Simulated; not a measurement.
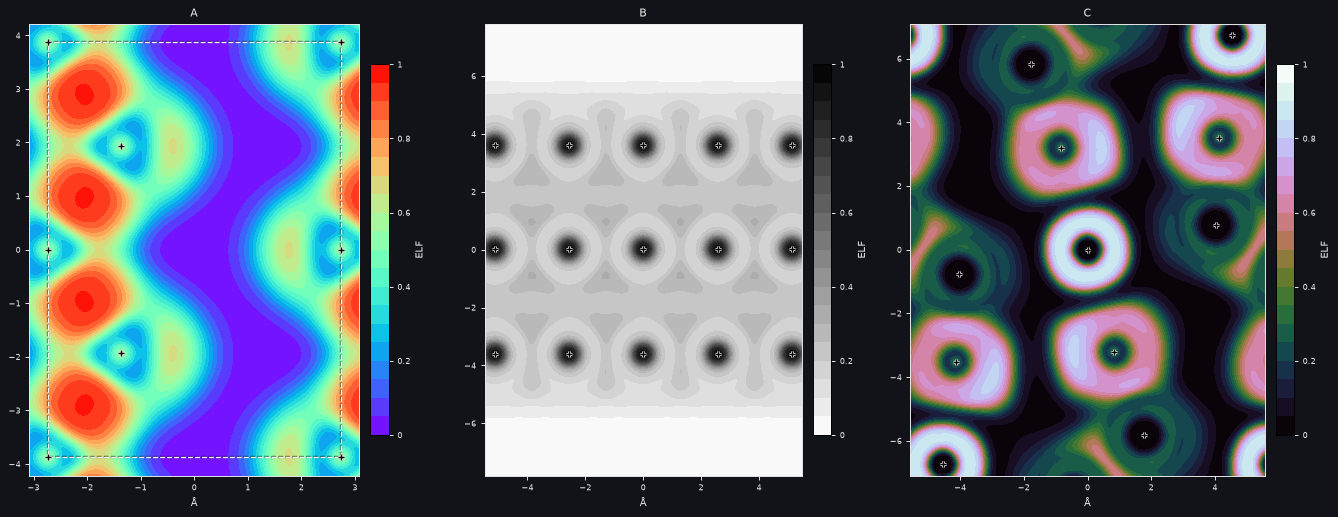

The ELF of 3 systems, each on a plane through atoms (crosses mark nuclei in the plane).

These are results of DFT PBE, scalar-relativistic, plane waves, PAW, not measurements.

System 1: Si, the (110) plane of the conventional cell. Space group Fd-3m.

System 2: BaIn₂As₂, the (010) plane of the conventional cell. Space group P2/m.

```
Ba In As
1.0
    10.43147    0.00000   -0.00974
     0.00000    4.38091    0.00000
    -1.32609    0.00000   13.48902
Ba In As
4 8 8
Direct
  0.19113 0.50000 0.78172
  0.80887 0.50000 0.21828
  0.50000 0.00000 0.00000
  0.00000 0.00000 0.50000
  0.19699 0.50000 0.33042
  0.80301 0.50000 0.66958
  0.40859 0.50000 0.22085
  0.59141 0.50000 0.77915
  0.11605 0.00000 0.06831
  0.88395 0.00000 0.93169
  0.39276 0.00000 0.55786
  0.60724 0.00000 0.44214
  0.23225 0.50000 0.53272
  0.76775 0.50000 0.46728
  0.27003 0.50000 0.03426
  0.72997 0.50000 0.96574
  0.04995 0.00000 0.26252
  0.95005 0.00000 0.73748
  0.56947 0.00000 0.23908
  0.43053 0.00000 0.76092
```

System 3: Cu (slab), the (100) plane of the calculation cell, a cut from vacuum to vacuum. Computed without spin polarisation.

```cif
data_structure
_symmetry_space_group_name_H-M 'P 1'
_symmetry_Int_Tables_number 1
_cell_length_a 5.1332
_cell_length_b 5.1332
_cell_length_c 24.2595
_cell_angle_alpha 90.000
_cell_angle_beta 90.000
_cell_angle_gamma 90.000
_cell_volume 639.24
loop_
_atom_site_label
_atom_site_type_symbol
_atom_site_fract_x
_atom_site_fract_y
_atom_site_fract_z
_atom_site_occupancy
Cu1 Cu 0.25000 0.25000 0.35038 1
Cu2 Cu 0.25000 0.75000 0.35038 1
Cu3 Cu 0.75000 0.25000 0.35038 1
Cu4 Cu 0.75000 0.75000 0.35038 1
Cu5 Cu 0.50000 0.50000 0.42519 1
Cu6 Cu 0.50000 0.00000 0.42519 1
Cu7 Cu 0.00000 0.50000 0.42519 1
Cu8 Cu 0.00000 0.00000 0.42519 1
Cu9 Cu 0.75000 0.75000 0.50017 1
Cu10 Cu 0.75000 0.25000 0.50017 1
Cu11 Cu 0.25000 0.75000 0.50017 1
Cu12 Cu 0.25000 0.25000 0.50017 1
Cu13 Cu 0.00000 0.00000 0.57532 1
Cu14 Cu 0.00000 0.50000 0.57532 1
Cu15 Cu 0.50000 0.00000 0.57532 1
Cu16 Cu 0.50000 0.50000 0.57532 1
Cu17 Cu 0.25000 0.25000 0.64766 1
Cu18 Cu 0.25000 0.75000 0.64766 1
Cu19 Cu 0.75000 0.25000 0.64766 1
Cu20 Cu 0.75000 0.75000 0.64766 1
```

> Which map belongs to which system?

Panel A is system 1, Si: the plane holds Si. Si–Si (2.37 Å): the ELF peaks at about 0.95 between the atoms (a shared electron pair). Panel B is system 3, Cu: the plane holds Cu. Cu–Cu (2.57 Å): the ELF is about 0.25 at the midpoint; no localised pair shows between them. Panel C is system 2, BaIn₂As₂: the plane holds Ba, In and As. In–As (2.74 Å): the ELF is about 0.50 at the midpoint.

Wall-clock times: PBE cell relaxation (2 runs, 2 to 20 atoms), 1.9 s to 2 min each on 2 to 8 threads; PBE relaxation (20 atoms), 2.8 min on 4 threads. They ran on various AMD EPYC, Arm Neoverse and Intel Xeon processors. Launch command of the longest: `dft run input.yaml --threads 4 --pin off --max-ram 10240MiB --backend cpu --events-out ev --progress --plain --runs-dir out`. This isn't a like-for-like benchmark. The hosts were shared, and the program was a development build.
